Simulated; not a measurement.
# ScF₃: 6 runs along one coordinate

System: ScF₃ (P4/mmm, 4 atoms in the cell).
Method: DFT LDA, scalar-relativistic, plane waves, PAW, no spin polarisation.

The 6 runs differ only in the geometry, by a strain of the cell at fixed fractional positions. Against run 3, the strain is εxx = η, εyy = η and εzz = −0.14 η. The structure derives from an entry of the Crystallography Open Database.

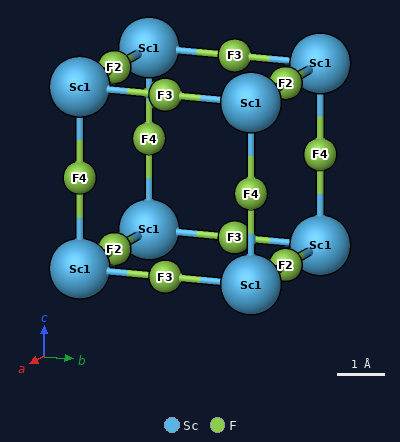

Figure 1. The structure of run 3 (ball-and-stick view of the cell of the calculation, seen slightly off an axis; atoms are numbered from 1 in the order of the input). An atom can appear more than once, as a periodic image.

### Input of run 3
```yaml
crystal:
  lattice:
    - [3.9332473641, 0.0, 0.0]
    - [0.0, 3.9332473641, 0.0]
    - [0.0, 0.0, 3.9785119994]
  atoms:
    - { symbol: Sc, position: [0.0, 0.0, 0.0] }
    - { symbol: F, position: [0.5, 0.0, 0.0] }
    - { symbol: F, position: [0.0, 0.5, 0.0] }
    - { symbol: F, position: [0.0, 0.0, 0.5] }
basis:
  ecutwfc: 420
kpoints:
  mp_grid: { grid: [6, 6, 6] }
  band_path: { path: [VBM, CBM], npoints: 2 }
hamiltonian:
  xc: lda
scf:
  occupations: { method: gaussian, width: 0.02 }
output:
  forces: true
  stress: true
  eigenvalues: true
checkpoint:
  read: start.run
  write: ck
  compress: false
  write_wavefunctions: false
  write_every: 100000
```

Command:
```bash
dft run input.yaml --threads 1 --pin off --max-ram 2560MiB --backend cpu --events-out ev --progress --plain --runs-dir out
```

Lattice vectors (Å) and fractional positions of run 3:
```
   3.933247    0.000000    0.000000
   0.000000    3.933247    0.000000
   0.000000    0.000000    3.978512
Sc  0.000000  0.000000  0.000000
F   0.500000  0.000000  0.000000
F   0.000000  0.500000  0.000000
F   0.000000  0.000000  0.500000
```

Run 2 differs from it as follows:
```diff
-    - [3.9332473641, 0.0, 0.0]
-    - [0.0, 3.9332473641, 0.0]
-    - [0.0, 0.0, 3.9785119994]
+    - [3.8935175927, 0.0, 0.0]
+    - [0.0, 3.8935175927, 0.0]
+    - [0.0, 0.0, 3.9844297756]
```

### Results, with one run withheld

```csv
run,strain parameter η (%),"free energy per atom, from the lowest run given (meV)",pressure (GPa),gap on the mesh (eV)
1,−2.0216,29.02,7.13,6.56
2,−1.0107,?,?,?
3,0.0000,3.00,2.10,6.43
4,1.0100,0.00,−0.01,6.36
5,2.0201,2.80,−1.87,6.23
6,3.0297,10.92,−3.53,6.10
```

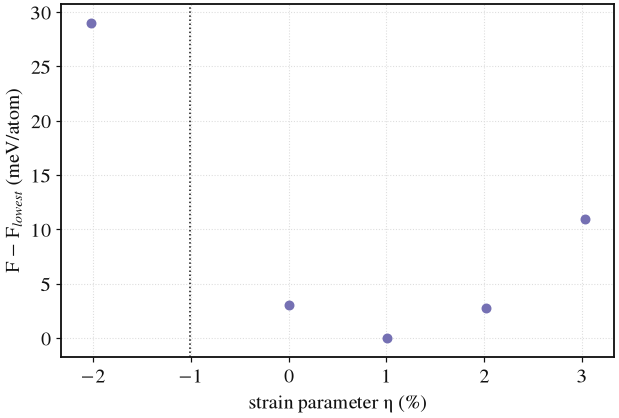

Figure 2. Free energy per atom of the runs given; the dotted line marks run 2.

Fit the runs given and predict run 2.

A cubic polynomial in the coordinate, fitted to the 5 runs given, misses them by at most 0.02 meV per atom. With x = η − 0.8076, it reads F = 0.09995 − 1.1746 x + 2.9297 x² − 0.094743 x³ (meV per atom). At run 2 it gives 12.49 meV per atom, and the run itself gives 12.52. The fit has its minimum at η = 1.0101 %. The gap on the mesh goes, without turning, from 6.56 eV in run 1 to 6.10 eV in run 6; run 2 has 6.49 eV. These are gaps of this functional on this mesh, which can miss the band edges; they aren't the measured gap.

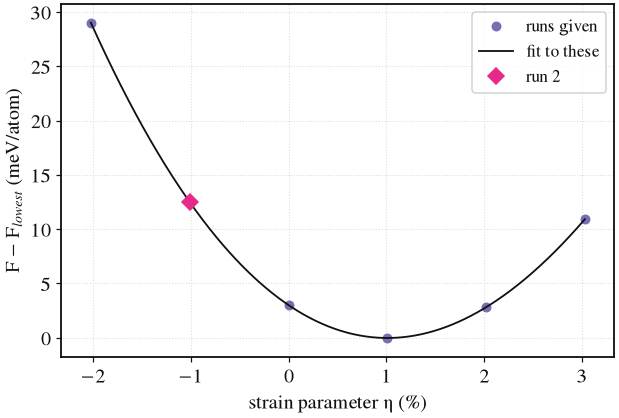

Figure 3. The fit and the withheld run.

### Output, shortened to warnings, some set-up lines, iterations and results (run 2)
```
Basis set: ecut = 420 eV, 1197 PW (Γ)
Symmetry: 16 space group operations
k-points: 40 of 216
Initial density: read from a saved state, or passed on in memory by an earlier SCF of this step, an earlier step, the calling program or the single point that the run made first
[...]
SCF iter   1: F=—  HF=-4477.753652 eV  |F-HF|=—  |Δ(HF+E_count)|=         —  Δρ=4.81e-7  dr2=7.38e-11  ethr=1.78e-7  ⟨swp⟩=3.0  Hψ=5323  notcnv=0
SCF iter   2: F=-4477.753652 eV  HF=-4477.753652 eV  |F-HF|=3.46e-11  |Δ(HF+E_count)|=   5.08e-8  Δρ=3.61e-7  dr2=4.90e-11  ethr=1.00e-12  ⟨swp⟩=5.8  Hψ=3165  notcnv=0
SCF 1 converged in 2 iterations: F = -4477.753652 eV  dr2 = 4.90e-11
NSCF: frozen V_eff on 40 k-points
NSCF: frozen V_eff on 40 k-points
NSCF: frozen V_eff on 40 k-points
NSCF: frozen V_eff on 40 k-points
NSCF: frozen V_eff on 35 k-points
NSCF: frozen V_eff on 10 k-points
NSCF: frozen V_eff on 10 k-points
NSCF: frozen V_eff on 8 k-points
NSCF: frozen V_eff on 16 k-points
NSCF: frozen V_eff on 11 k-points
NSCF: frozen V_eff on 3 k-points
NSCF: frozen V_eff on 3 k-points
SCF converged after 2 iterations
Free energy (F): -4477.753652 eV
Harris-Foulkes:  -4477.753652 eV  (|F-HF|=3.46e-11)
Internal energy: -4477.753652 eV  (E = F + TS)
E sigma→0 (E₀):  -4477.753652 eV
Fermi energy:    3.219312 eV
--- Per-component energies (eV) ---
  E_band       = -378.736254
  E_kinetic    = 880.990039
  E_local      = -3315.926126  (includes V_loc(G=0)·N_el)
  E_nonlocal   = 308.247806
  E_hartree    = 1248.666611
  E_xc         = -338.613169
  E_vxc        = -433.434919  (∫ρ·V_xc dr)
  E_paw        = -1471.422082  (= ΣΔE_a)
  E_vpaw       = -315.952033  (= ΣTr[D̂ρ^β])
  E_aug_tail   = 0.006037  (compensation charges beyond the density's cutoff)
  E_ewald      = -1790.347447
  E_core_change = 0.644678  (= ΣΔE_core)
  E_smearing   = -0.000000  (= −TS)
  E_closure    = 0.000000  (closes the sum)
  Σ components = -4477.753652   (vs F -4477.753652, Δ=0.00e0)
--- Forces (eV/Å), atoms counted from 1 ---
  atom   1  Sc     0.00000000     0.00000000     0.00000000
  atom   2  F      0.00000000    -0.00000000     0.00000000
  atom   3  F      0.00000000     0.00000000     0.00000000
  atom   4  F      0.00000000     0.00000000     0.00000000
  max |Σ_I F_I| component: 7.26e-29 eV/Å
--- Stress (GPa, compression-positive) ---
        6.707398       0.000000       0.000000
        0.000000       6.707398       0.000000
        0.000000       0.000000      -0.007725
  P = ⅓ Tr σ = 4.4690 GPa (44.690 kbar)
```

Cost: 6 timed runs behind this (inputs of 4 atoms) took 3.4 to 11 s of wall time each (median 6.4 s), on one thread of Intel Xeon at 2.7 GHz. The hosts were shared, so the times are rough. The program was a development build.
